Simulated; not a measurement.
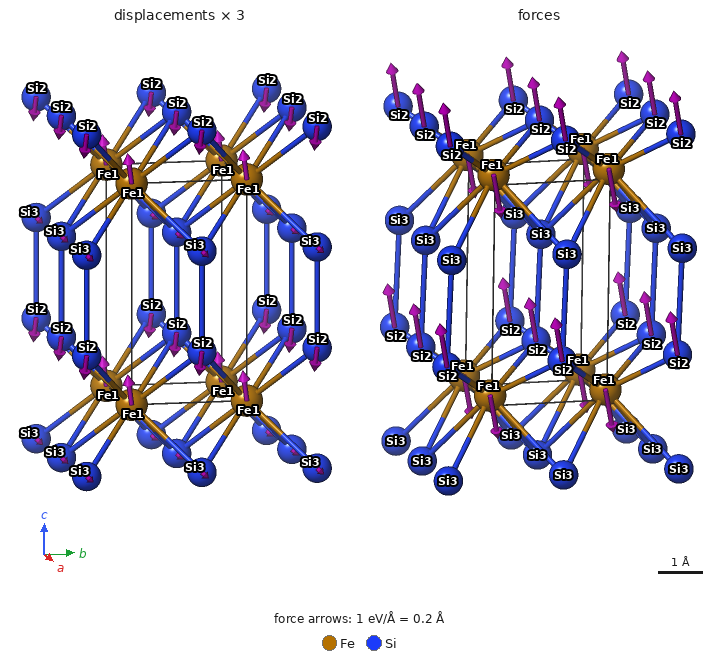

Left: crystalline FeSi₂ (built on the FeSi2-type type), with purple arrows for the displacements applied to it (without the part that the change of the cell carries along). Right: the displaced structure with the computed forces. Besides, the cell is strained by +1.7 % roughly along [3 −1 −1], +1.4 % along [2 3 1], −2.1 % along [1 −3 2] (volume +1.0 %). A ball-and-stick model of the cell of the calculation, seen slightly off an axis.

Computed with an electronic-structure code, DFT PBE, scalar-relativistic, plane waves, PAW. Settings: plane-wave cutoff 420 eV; k-point mesh 12 × 12 × 8; occupations gaussian; smearing width 0.05 eV; collinear spin.

### Where do the forces point?

Atoms are displaced by up to 0.25 Å (root mean square over those that move 0.20 Å) relative to the cell: Fe1 0.25 Å along [1 −1 3], Si2 0.21 Å along [−1 0 −2]. No relaxation follows. Some distances before and after: Fe–Si 2.369 → 2.007 to 2.584 Å, Si–Si 2.341 → 2.487 Å. The space group (tolerance 0.01 Å) goes from P4/mmm (No. 123) to P1 (No. 1). Energy change: +445 meV per atom. The pressure goes from 0.0 to 15.1 GPa. The principal stresses (compression positive) are 29.4 GPa along [2 −2 1], 13.0 GPa roughly along [1 1 0], 2.9 GPa roughly along [2 −1 −2]. The largest forces, 6.1 eV/Å, act on Fe1 and Si2; on Si2 it points along [2 −1 3]. The forces mostly point back along the displacements (cosine −0.95). It is metallic before and after.

Wall times with 3 atoms in the input: PBE cell relaxation, 22 s; PBE single point, 1.8 min. They ran on 4 threads of Arm Neoverse V1. Launch command: `dft run input.yaml --threads 4 --pin off --max-ram 7168MiB --backend cpu --events-out ev --progress --plain --runs-dir out`. The times give a sense of scale, and aren't a controlled comparison. The hosts were shared with other jobs. The program was a development build.
